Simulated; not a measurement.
# Energy of SnO along a shift of atoms along one path

System: SnO (Pmmn, 4 atoms in the cell).
Method: DFT PBE, scalar-relativistic, plane waves, PAW, no spin polarisation.

The 6 runs differ only in the geometry, by a shift of atoms along one path in a fixed cell. The shift s is measured from run 4: O3 moves along the Cartesian direction (0.00, 0.00, 1.00), and O4 with it in fixed proportion. The structure derives from an entry of the Crystallography Open Database.

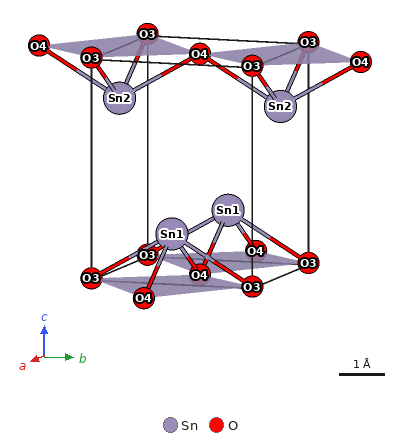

Figure 1. The structure of run 4 (polyhedral view of the cell of the calculation, seen slightly off an axis; polyhedra are completed across the faces of the cell; atoms are numbered from 1 in the order of the input). An atom can appear more than once, as a periodic image.

**Input of run 4**
```yaml
crystal:
  lattice:
    - [3.8681707514, 0.0, 0.0]
    - [0.0, 3.8681707514, 0.0]
    - [0.0, 0.0, 5.0672768981]
  atoms:
    - { symbol: Sn, position: [0.0, 0.5, 0.2287361932] }
    - { symbol: Sn, position: [0.5, 0.0, 0.7712638068] }
    - { symbol: O, position: [0.0, 0.0, 0.0088805094] }
    - { symbol: O, position: [0.5, 0.5, -0.0088805094] }
basis:
  ecutwfc: 420
kpoints:
  mp_grid: { grid: [10, 10, 8] }
hamiltonian:
  xc: pbe
scf:
  occupations: { method: gaussian, width: 0.05 }
output:
  forces: true
  stress: true
  eigenvalues: true
```

Command:
```bash
dft run input.yaml --threads 2 --pin off --max-ram 5120MiB --backend cpu --events-out ev --progress --plain --runs-dir out
```

Run 3 differs from it as follows:
```diff
-    - { symbol: O, position: [0.0, 0.0, 0.0088805094] }
-    - { symbol: O, position: [0.5, 0.5, -0.0088805094] }
+    - { symbol: O, position: [0.0, 0.0, 0.0029601698] }
+    - { symbol: O, position: [0.5, 0.5, -0.0029601698] }
```

**Results, with one run withheld**

| run | shift s of O3 (Å) | free energy per atom, from the lowest run given (meV) | pressure (GPa) | gap on the mesh (eV) | force along the path (eV/Å) |
| --- | --- | --- | --- | --- | --- |
| 1 | −0.1650 | 19.46 | 0.43 | 0.48 | 1.511 |
| 2 | −0.1050 | 2.47 | 0.12 | 0.49 | 0.754 |
| 3 | −0.0300 | ? | ? | ? | ? |
| 4 | 0.0000 | 0.00 | 0.07 | 0.49 | −0.565 |
| 5 | 0.0300 | 5.65 | 0.17 | 0.49 | −0.943 |
| 6 | 0.0600 | 14.15 | 0.33 | 0.48 | −1.322 |

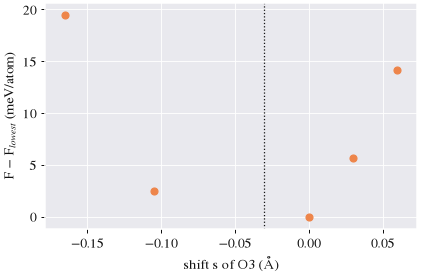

Figure 2. Free energy per atom of the runs given; the dotted line marks run 3.

What should run 3 give?

A cubic polynomial in the coordinate, fitted to the 5 runs given, misses them by at most 0.01 meV per atom. With x = s + 0.0360, it reads F = −3.0627 + 28.326 x + 1572.6 x² − 2.7711 x³ (meV per atom). At run 3 it gives −2.84 meV per atom, and the run itself gives −2.83. The slope of the fit gives a force −dF/ds of −0.189 eV/Å along the path (summed over the atoms that move), and the printed forces give −0.188 eV/Å. The fit has its minimum at s = −0.0450 Å.

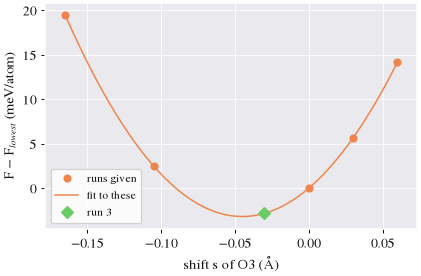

Figure 3. The fit and the withheld run.

**Output, shortened to warnings, some set-up lines, iterations and results (run 3)**
```
Basis set: ecut = 420 eV, 1513 PW (Γ), exchange–correlation on 54×54×72 points (8 copies of the dense FFT grid, shifted against one another)
Symmetry: 8 space group operations
k-points: 180 of 800
Initial density: superposition of atomic densities (neutral atoms: chi_scale 0, normalization atom), corrected by the library's trained network
[...]
SCF iter   1: F=—  HF=-13183.403713 eV  |F-HF|=—  |Δ(HF+E_count)|=         —  Δρ=1.29e-3  dr2=9.99e-4  ethr=1.77e-3  ⟨swp⟩=6.1  Hψ=20228  notcnv=0
SCF iter   2: F=—  HF=-13183.403452 eV  |F-HF|=—  |Δ(HF+E_count)|=   2.62e-4  Δρ=8.21e-4  dr2=3.44e-4  ethr=2.50e-6  ⟨swp⟩=2.2  Hψ=9442  notcnv=0
SCF iter   3: F=—  HF=-13183.403921 eV  |F-HF|=—  |Δ(HF+E_count)|=   4.69e-4  Δρ=3.96e-4  dr2=9.98e-5  ethr=8.60e-7  ⟨swp⟩=2.9  Hψ=7870  notcnv=0
SCF iter   4: F=—  HF=-13183.403901 eV  |F-HF|=—  |Δ(HF+E_count)|=   2.00e-5  Δρ=1.07e-4  dr2=1.21e-5  ethr=2.49e-7  ⟨swp⟩=2.0  Hψ=6036  notcnv=0
SCF iter   5: F=—  HF=-13183.403901 eV  |F-HF|=—  |Δ(HF+E_count)|=   5.45e-8  Δρ=7.06e-5  dr2=3.26e-6  ethr=3.02e-8  ⟨swp⟩=2.0  Hψ=7920  notcnv=0
SCF iter   6: F=—  HF=-13183.403901 eV  |F-HF|=—  |Δ(HF+E_count)|=   2.91e-7  Δρ=3.09e-5  dr2=7.30e-7  ethr=8.14e-9  ⟨swp⟩=2.7  Hψ=7607  notcnv=0
SCF iter   7: F=—  HF=-13183.403901 eV  |F-HF|=—  |Δ(HF+E_count)|=   2.02e-8  Δρ=1.12e-5  dr2=1.01e-7  ethr=1.82e-9  ⟨swp⟩=2.1  Hψ=5968  notcnv=0
SCF iter   8: F=-13183.403901 eV  HF=-13183.403901 eV  |F-HF|=8.93e-10  |Δ(HF+E_count)|=   1.75e-8  Δρ=1.31e-6  dr2=1.23e-9  ethr=2.50e-10  ⟨swp⟩=5.0  Hψ=15069  notcnv=0
SCF 1 converged in 8 iterations: F = -13183.403901 eV  dr2 = 1.23e-9
SCF converged after 8 iterations
Free energy (F): -13183.403901 eV
Harris-Foulkes:  -13183.403901 eV  (|F-HF|=8.93e-10)
Internal energy: -13183.403901 eV  (E = F + TS)
E sigma→0 (E₀):  -13183.403901 eV
Fermi energy:    8.989179 eV
--- Per-component energies (eV) ---
  E_band       = -223.008218
  E_kinetic    = 721.725303
  E_local      = -2896.502574  (includes V_loc(G=0)·N_el)
  E_nonlocal   = 31.773731
  E_hartree    = 1540.168945
  E_xc         = -912.426781
  E_vxc        = -379.788008  (∫ρ·V_xc dr)
  E_paw        = -8588.039730  (= ΣΔE_a)
  E_vpaw       = -780.560263  (= ΣTr[D̂ρ^β])
  E_aug_tail   = 0.004757  (compensation charges beyond the density's cutoff)
  E_ewald      = -3080.107553
  E_smearing   = -0.000000  (= −TS)
  E_closure    = -0.000000  (closes the sum)
  Σ components = -13183.403901   (vs F -13183.403901, Δ=0.00e0)
--- Forces (eV/Å), atoms counted from 1 ---
  atom   1  Sn     0.00000000     0.00000000     0.00247599
  atom   2  Sn    -0.00000000     0.00000000    -0.00247599
  atom   3  O     -0.00000000     0.00000000    -0.09414225
  atom   4  O      0.00000000     0.00000000     0.09414225
  max |Σ_I F_I| component: 2.78e-17 eV/Å
--- Stress (GPa, compression-positive) ---
       -0.363103       0.000000      -0.000000
        0.000000       0.384785      -0.000000
       -0.000000      -0.000000       0.031086
  P = ⅓ Tr σ = 0.0176 GPa (0.176 kbar)
```

Time and hardware: 6 timed runs behind this (PBE single point; inputs of 4 atoms) took 17 to 24 s of wall time each (median 21 s), on 2 threads of Intel Xeon at 2.5 GHz (Skylake/Cascade Lake). The hosts were shared, and the program was a development build.
